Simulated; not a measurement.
# Run report: HfS, geometry relaxation

The run: geometry relaxation of HfS (P-6m2, 6 atoms in the cell). Method and program: DFT PBE, scalar-relativistic, plane waves, PAW, no spin polarisation.

The structure derives from a Materials Project entry. It belongs to a series of runs on one base structure; here: 0 of 3 Hf sites taken by Ti, cell and atoms relaxed.

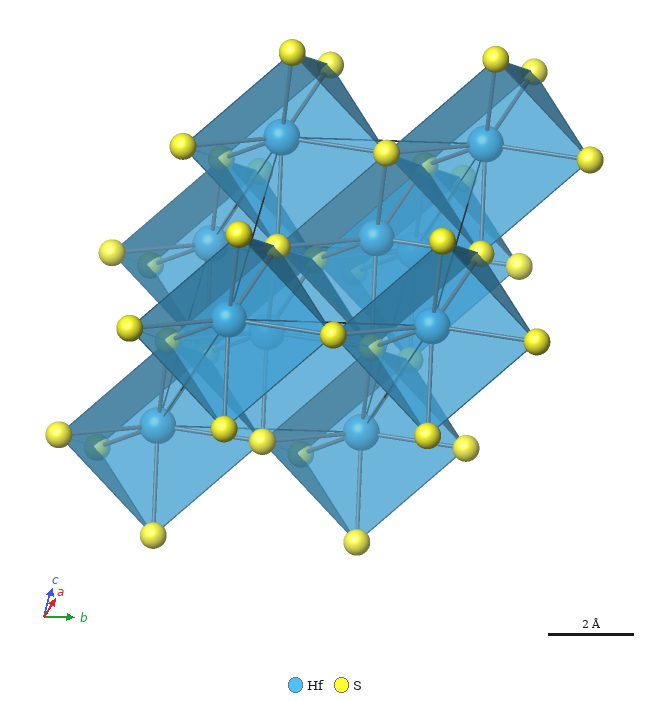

Fig. 1: The starting structure (polyhedral view of the cell of the calculation, seen at an oblique angle; polyhedra are completed across the faces of the cell).

**The input**
```yaml
crystal:
  lattice:
    - [-1.6992792988, 2.9432380817, -3.4511814056]
    - [3.3985585975, 0.0, -3.4511814056]
    - [-1.6992792988, -2.9432380817, -3.4511814056]
  atoms:
    - { symbol: Hf, position: [0.0, 0.0, 0.0] }
    - { symbol: Hf, position: [0.6666666667, 0.6666666667, 0.6666666667] }
    - { symbol: Hf, position: [0.3333333333, 0.3333333333, 0.3333333333] }
    - { symbol: S, position: [0.5, 0.8333333333, 0.1666666667] }
    - { symbol: S, position: [0.1666666667, 0.5, 0.8333333333] }
    - { symbol: S, position: [0.8333333333, 0.1666666667, 0.5] }
basis:
  ecutwfc: 420
kpoints:
  mp_grid: { grid: [12, 12, 12] }
hamiltonian:
  xc: pbe
scf:
  occupations: { method: gaussian, width: 0.1 }
output:
  forces: true
  stress: true
  eigenvalues: true
relax:
  adjacent_minimum: "off"
  f_tol: 0.015
  max_steps: 60
  cell: { stress_tol: 0.15 }
```

Run as:
```bash
dft run input.yaml --threads 1 --pin off --max-ram 2560MiB --backend cpu --events-out ev --progress --plain --runs-dir out
```

**Log**
```
Engine: dft, x86_64-unknown-linux-gnu
Pseudopotentials: kind: paw
Pseudopotential: Hf, paw, valence charge 26, recommended cutoff 420 eV (normal), Hf.paw
Pseudopotential: S, paw, valence charge 6, recommended cutoff 420 eV (normal), S.paw
Functional definition: PBE
  parameter kappa = 0.804
  parameter beta = 0.06672455060314922
  exchange = pbe_x(kappa = kappa, mu = beta*pi^2/3)
  correlation = pbe_c(beta = beta)
Crystal: 6 atoms, lattice volume = 103.564 Å³
Basis set: ecut = 420 eV, 1997 PW (Γ), exchange–correlation on 72×72×72 points (8 copies of the dense FFT grid, shifted against one another)
Bands: 58, of which v1, the nominal top of the filled ones, is band 48 counted from 1 (47 counted from 0)
Symmetry: 18 space group operations
Space group: P-6m2 (ITA 187), of the structure as read, at distance tolerance 4.7e-5 Å
k-points: 189 of 1728 (time reversal used)
Non-local potential: Hf, projectors of the file, l = 0: 3, l = 1: 2, l = 2: 2, l = 3: 3
Non-local potential: S, projectors of the file, l = 0: 2, l = 1: 2, l = 2: 2
PAW form: soft (Blöchl's): semilocal exchange-correlation on the pseudo side does not see the compensation charge
PAW one-centre angular grid: Hf, 590 points (default); XC on 64 Gauss nodes
PAW one-centre angular grid: S, 110 points (default); XC on 64 Gauss nodes
Initial density: superposition of atomic densities (neutral atoms: chi_scale 0, normalization atom), corrected by the library's trained network
Initial wavefunctions: pseudopotential atomic-orbital guess
Functional: x = pbe(κ = 0.804, μ = 0.2195149727645171), c = pbe(β = 0.06672455060314922)
SCF iter   1: F=—  HF=-49879.251752 eV  |F-HF|=—  |Δ(HF+E_count)|=         —  Δρ=5.44e-3  dr2=3.69e-2  ethr=1.77e-3  ⟨swp⟩=5.3  Hψ=35507  notcnv=0
preconditioner: auto → Kerker (q_TF=auto, 2.694 Å⁻¹)  [metal: Δε(μ)=0.038 eV  Ē_g=16.853 eV  σ=0.100 eV  W_gap=0.21  n_scr=26 (ndim 8)  ℏωp=34.6 eV  f_vac=0.000  D(μ)=0.37/eV (n_scr^D=0)]
SCF iter   2: F=—  HF=-49879.246462 eV  |F-HF|=—  |Δ(HF+E_count)|=   5.29e-3  Δρ=3.38e-3  dr2=1.54e-2  ethr=3.85e-5  ⟨swp⟩=2.0  Hψ=13677  notcnv=0
SCF iter   3: F=—  HF=-49879.244424 eV  |F-HF|=—  |Δ(HF+E_count)|=   2.04e-3  Δρ=9.66e-4  dr2=1.52e-3  ethr=1.60e-5  ⟨swp⟩=2.0  Hψ=17062  notcnv=0
SCF iter   4: F=—  HF=-49879.243229 eV  |F-HF|=—  |Δ(HF+E_count)|=   1.19e-3  Δρ=5.36e-4  dr2=4.94e-4  ethr=1.59e-6  ⟨swp⟩=2.0  Hψ=19371  notcnv=0
SCF iter   5: F=—  HF=-49879.243129 eV  |F-HF|=—  |Δ(HF+E_count)|=   1.00e-4  Δρ=1.54e-4  dr2=3.00e-5  ethr=5.14e-7  ⟨swp⟩=2.1  Hψ=16907  notcnv=0
SCF iter   6: F=—  HF=-49879.243068 eV  |F-HF|=—  |Δ(HF+E_count)|=   6.08e-5  Δρ=4.16e-5  dr2=1.85e-6  ethr=3.12e-8  ⟨swp⟩=2.0  Hψ=18776  notcnv=0
SCF iter   7: F=-49879.243069 eV  HF=-49879.243069 eV  |F-HF|=3.43e-8  |Δ(HF+E_count)|=   3.52e-7  Δρ=8.55e-6  dr2=8.76e-8  ethr=1.04e-10  ⟨swp⟩=7.1  Hψ=53733  notcnv=0
SCF 1 converged in 7 iterations: F = -49879.243069 eV  dr2 = 8.76e-8
  greatest PAW one-centre occupation: 0.998 electrons in one spin orbital (limit 2), on the Hf atom at site 2 (counted from 0), in its partial waves of l = 3
relax step   1: F+E_penalty+E_count = -49879.24306858 eV  Δ(F+E_penalty+E_count) = +0.000e0 eV  max|allowed force component| = 3.701e-17 eV/Å  Δτ_max = 0.0000 Å  P = -0.017 GPa  Ω = 103.564 Å³  (7 SCF iters, dr2 threshold 1.00e-7 eV, accepted)
Initial density: handed on by an earlier stage of this run
Initial wavefunctions: pseudopotential atomic-orbital guess (no wavefunctions were taken with the density)
iter 1 solved again at ethr=4.88e-8 eV; its pass at ethr=3.10e-3 eV (dr2=4.69e-5 eV) is discarded
SCF iter   1: F=—  HF=-49879.243123 eV  |F-HF|=—  |Δ(HF+E_count)|=         —  Δρ=8.41e-6  dr2=8.43e-8  ethr=4.88e-8  ⟨swp⟩=3.0  Hψ=65220  notcnv=0
preconditioner: auto → Kerker (q_TF=auto, 2.694 Å⁻¹)  [metal: Δε(μ)=0.040 eV  Ē_g=16.882 eV  σ=0.100 eV  W_gap=0.22  n_scr=26 (ndim 8)  ℏωp=34.6 eV  f_vac=0.000  D(μ)=0.35/eV (n_scr^D=0)]
SCF iter   2: F=—  HF=-49879.243069 eV  |F-HF|=—  |Δ(HF+E_count)|=   5.40e-5  Δρ=6.03e-6  dr2=5.06e-8  ethr=8.79e-11  ⟨swp⟩=2.1  Hψ=19707  notcnv=0
SCF iter   3: F=—  HF=-49879.243069 eV  |F-HF|=—  |Δ(HF+E_count)|=   2.33e-8  Δρ=1.94e-6  dr2=4.13e-9  ethr=5.27e-11  ⟨swp⟩=2.0  Hψ=20030  notcnv=0
SCF iter   4: F=—  HF=-49879.243069 eV  |F-HF|=—  |Δ(HF+E_count)|=  5.68e-10  Δρ=9.26e-7  dr2=8.81e-10  ethr=4.30e-12  ⟨swp⟩=2.0  Hψ=20041  notcnv=0
SCF iter   5: F=—  HF=-49879.243069 eV  |F-HF|=—  |Δ(HF+E_count)|=  6.55e-11  Δρ=2.67e-7  dr2=1.13e-10  ethr=1.00e-12  ⟨swp⟩=4.9  Hψ=39221  notcnv=0
SCF iter   6: F=-49879.243069 eV  HF=-49879.243069 eV  |F-HF|=1.31e-10  |Δ(HF+E_count)|=  1.82e-10  Δρ=2.33e-7  dr2=3.88e-11  ethr=1.00e-12  ⟨swp⟩=4.0  Hψ=33803  notcnv=0
SCF 2 converged in 6 iterations: F = -49879.243069 eV  dr2 = 3.88e-11
relax step   2: F+E_penalty+E_count = -49879.24306860 eV  Δ(F+E_penalty+E_count) = -1.673e-8 eV  max|allowed force component| = 7.607e-17 eV/Å  Δτ_max = 0.0000 Å  P = -0.017 GPa  Ω = 103.564 Å³  stress off target by 4.99e-2 GPa  SCF on the basis re-selected at this cell (its energy is not comparable with the rows above)  (6 SCF iters)
```

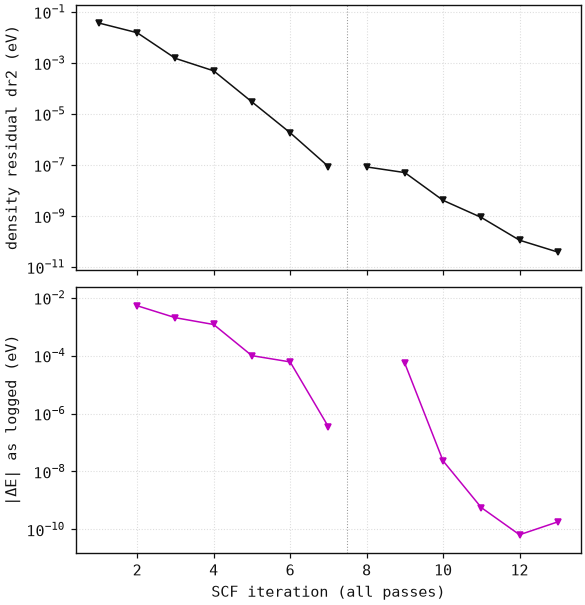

Fig. 2: Convergence of the self-consistent field: density residual dr2 and size of the energy change against the SCF iteration. The dotted lines part the SCF passes of the relaxation: geometry steps, rejected trials and re-solves on a re-selected basis. The passes take 7 and 6 iterations.

```
basis re-selected at this cell: Δ(F+E_penalty+E_count) = -1.673e-8 eV, ΔP = +0.000 GPa vs the last step (what re-selecting the basis moved, of the pressure what is left beyond the Pulay correction that the steps carried, after the strain that the cell walked since its last selection, with what the two solves' SCF thresholds leave and, on support functions, any second-order correction that the steps lacked; it is no measure of the basis error at this ecutwfc). This SCF's stress stands 4.99e-2 GPa from its target on what of the cell is left free (relax.cell.stress_tol is 1.50e-1 GPa) and its largest allowed force component is 7.61e-17 eV/Å (relax.f_tol is 1.50e-2 eV/Å): within both
SCF converged after 6 iterations
Free energy (F): -49879.243069 eV
Harris-Foulkes:  -49879.243069 eV  (|F-HF|=1.31e-10)
Internal energy: -49879.241294 eV  (E = F + TS)
E sigma→0 (E₀):  -49879.242181 eV
Entropy (-TS):   -0.001774 eV (-0.296 meV/atom)
Fermi energy:    18.368245 eV
--- Per-component energies (eV) ---
  E_band       = 92.342865
  E_kinetic    = 1600.629568
  E_local      = -17108.477950  (includes V_loc(G=0)·N_el)
  E_nonlocal   = -3650.230421
  E_hartree    = 8028.404890
  E_xc         = -1195.949577
  E_vxc        = -1067.912331  (∫ρ·V_xc dr)
  E_paw        = -22580.886069  (= ΣΔE_a)
  E_vpaw       = 4261.524551  (= ΣTr[D̂ρ^β])
  E_aug_tail   = 0.000001  (compensation charges beyond the density's cutoff)
  E_ewald      = -14972.731737
  E_smearing   = -0.001774  (= −TS)
  E_closure    = -0.000000  (closes the sum)
  Σ components = -49879.243069   (vs F -49879.243069, Δ=0.00e0)
--- Forces (eV/Å), atoms counted from 1 ---
  atom   1  Hf    -0.00000000    -0.00000000     0.00000000
  atom   2  Hf     0.00000000    -0.00000000     0.00000000
  atom   3  Hf    -0.00000000    -0.00000000     0.00000000
  atom   4  S      0.00000000    -0.00000000     0.00000000
  atom   5  S     -0.00000000    -0.00000000     0.00000000
  atom   6  S     -0.00000000    -0.00000000     0.00000000
  max |Σ_I F_I| component: 7.28e-16 eV/Å
--- Stress (GPa, compression-positive) ---
       -0.049881       0.000000       0.000000
        0.000000      -0.049881      -0.000000
        0.000000      -0.000000       0.049128
  P = ⅓ Tr σ = -0.0169 GPa (-0.169 kbar)
--- Band table (eV; the first three rows and the last of 189) ---
  k-point 0: bands = ["-44.3000", "-44.2763", "-44.2763", "-13.1617", "-13.1617", "-13.0584", "-13.0478", "-13.0478", "-13.0116", "-13.0116", "-12.8059", "-12.8059", "2.0867", "3.8876", "3.8876", "5.7238", "5.7255", "5.7255", "5.7275", "5.7275", "5.7275", "5.7275", "5.7305", "5.7305", "5.7334", "5.7334", "5.7341", "5.7341", "5.7643", "5.7643", "5.7670", "5.7917", "5.7917", "5.8064", "5.8075", "5.8075", "11.4044", "11.4044", "12.1115", "12.1115", "12.5196", "12.5196", "14.3583", "14.3583", "14.5115", "15.2731", "17.9098", "17.9098", "19.8358", "20.8842", "20.8842", "21.2415", "21.2415", "21.2511", "21.2511", "22.0058", "22.0058", "22.2368"]
  k-point 1: bands = ["-44.2996", "-44.2771", "-44.2760", "-13.1778", "-13.1458", "-13.0637", "-13.0597", "-13.0592", "-12.9967", "-12.9896", "-12.8143", "-12.8076", "2.1271", "3.8720", "3.8865", "5.7233", "5.7247", "5.7252", "5.7253", "5.7279", "5.7281", "5.7288", "5.7295", "5.7312", "5.7330", "5.7332", "5.7342", "5.7366", "5.7646", "5.7652", "5.7678", "5.7892", "5.7908", "5.8027", "5.8055", "5.8101", "11.3368", "11.4755", "12.0089", "12.1300", "12.4684", "12.7558", "14.2064", "14.3353", "14.3717", "15.4617", "17.8276", "17.8617", "20.0166", "20.6829", "20.7103", "21.0502", "21.3368", "21.3588", "21.4079", "21.8393", "21.8614", "22.0317"]
  k-point 2: bands = ["-44.2984", "-44.2783", "-44.2760", "-13.1932", "-13.1312", "-13.0796", "-13.0787", "-13.0618", "-12.9707", "-12.9537", "-12.8386", "-12.8129", "2.2448", "3.8504", "3.8542", "5.7218", "5.7219", "5.7245", "5.7252", "5.7282", "5.7285", "5.7287", "5.7296", "5.7307", "5.7328", "5.7343", "5.7359", "5.7391", "5.7659", "5.7669", "5.7701", "5.7791", "5.7889", "5.8000", "5.8029", "5.8083", "11.3107", "11.4969", "11.9211", "12.0771", "12.6844", "12.9896", "13.8252", "14.0010", "14.4017", "15.8166", "17.6883", "17.6947", "20.3198", "20.3571", "20.5042", "20.5086", "21.3540", "21.5343", "21.6664", "21.7502", "21.8217", "21.8745"]
  k-point 188: bands = ["-44.2927", "-44.2798", "-44.2798", "-13.3221", "-13.0720", "-13.0720", "-13.0536", "-13.0536", "-13.0277", "-13.0277", "-12.7842", "-12.7842", "3.5994", "3.9481", "3.9481", "5.7115", "5.7115", "5.7126", "5.7126", "5.7233", "5.7233", "5.7319", "5.7367", "5.7367", "5.7394", "5.7453", "5.7453", "5.7473", "5.7473", "5.7622", "5.7622", "5.7758", "5.7758", "5.7912", "5.7912", "5.8066", "9.5845", "11.3927", "11.3927", "11.9599", "11.9599", "12.8454", "12.8454", "14.8007", "14.8007", "17.9066", "17.9066", "18.3580", "18.3580", "20.2352", "20.2352", "20.3855", "20.3855", "20.3988", "20.3988", "20.4807", "20.6206", "20.6206"]
--- Relaxed structure (1 steps of the walk, 1 accepted, 1 SCFs on fresh bases) ---
  F+E_penalty+E_count = -49879.24306860 eV   max|allowed force component| = 7.607e-17 eV/Å   (the final SCF, on the basis selected at the relaxed cell)
  cell:  # Å, volume = 103.5641 Å³
    - [-1.6992792987793264, 2.9432380817069403, -3.4511814055917935]
    - [3.3985585975086527, 5.4513332356578096e-27, -3.4511814056164125]
    - [-1.6992792987793264, -2.9432380817069403, -3.4511814055917935]
  atoms:
    - { symbol: Hf, position: [0.0, 0.0, -0.0] }
    - { symbol: Hf, position: [0.6666666666666666, 0.6666666666666666, 0.6666666666666666] }
    - { symbol: Hf, position: [0.3333333333333333, 0.3333333333333333, 0.3333333333333333] }
    - { symbol: S, position: [0.5000000000000001, 0.8333333333333335, 0.16666666666666674] }
    - { symbol: S, position: [0.16666666666666674, 0.5, 0.8333333333333334] }
    - { symbol: S, position: [0.8333333333333333, 0.16666666666666663, 0.5] }
```

**Trajectory as extended XYZ (Å, eV, eV/Å), 2 frames, from step=1 to step=2**
```
6
Lattice="-1.6993 2.9432 -3.4512 3.3986 0.0000 -3.4512 -1.6993 -2.9432 -3.4512" Properties=species:S:1:pos:R:3:forces:R:3 step=1 energy=-49879.24307 pressure_GPa=-0.02
Hf    0.0000    0.0000    0.0000    0.0000   0.0000   0.0000
Hf    0.0000    0.0000   -6.9024    0.0000   0.0000   0.0000
Hf    0.0000    0.0000   -3.4512    0.0000   0.0000   0.0000
S     1.6993    0.9811   -5.1768    0.0000   0.0000   0.0000
S     0.0000   -1.9622   -5.1768    0.0000   0.0000   0.0000
S    -1.6993    0.9811   -5.1768    0.0000   0.0000   0.0000
6
Lattice="-1.6993 2.9432 -3.4512 3.3986 0.0000 -3.4512 -1.6993 -2.9432 -3.4512" Properties=species:S:1:pos:R:3:forces:R:3 step=2 energy=-49879.24307 pressure_GPa=-0.02
Hf    0.0000    0.0000    0.0000    0.0000   0.0000   0.0000
Hf    0.0000    0.0000   -6.9024    0.0000   0.0000   0.0000
Hf    0.0000    0.0000   -3.4512    0.0000   0.0000   0.0000
S     1.6993    0.9811   -5.1768    0.0000   0.0000   0.0000
S     0.0000   -1.9622   -5.1768    0.0000   0.0000   0.0000
S    -1.6993    0.9811   -5.1768    0.0000   0.0000   0.0000
```

**Summary**

| quantity | value |
| --- | --- |
| outcome | converged |
| space group (tolerance 0.01 Å) | P-6m2 (187) |
| electrons treated | 96 |
| free energy | −49879.2431 eV |
| Fermi energy | 18.368 eV |
| gap on the k-point mesh | none (metallic) |
| pressure | −0.02 GPa |
| final volume | 103.56 Å³ |
| largest force (length of the vector) at the end | under 0.001 eV/Å |
| final cell | a = 4.844 Å, b = 4.844 Å, c = 4.844 Å, α = 74.84°, β = 74.84°, γ = 74.84° |
| hardware | 1 thread of Intel Xeon (Sapphire Rapids), 32 GiB of memory available, shared host |
| wall time | 3.2 min |
| peak memory | 1 GiB |

**Remarks**

Spin–orbit coupling is left out, which matters for Hf.
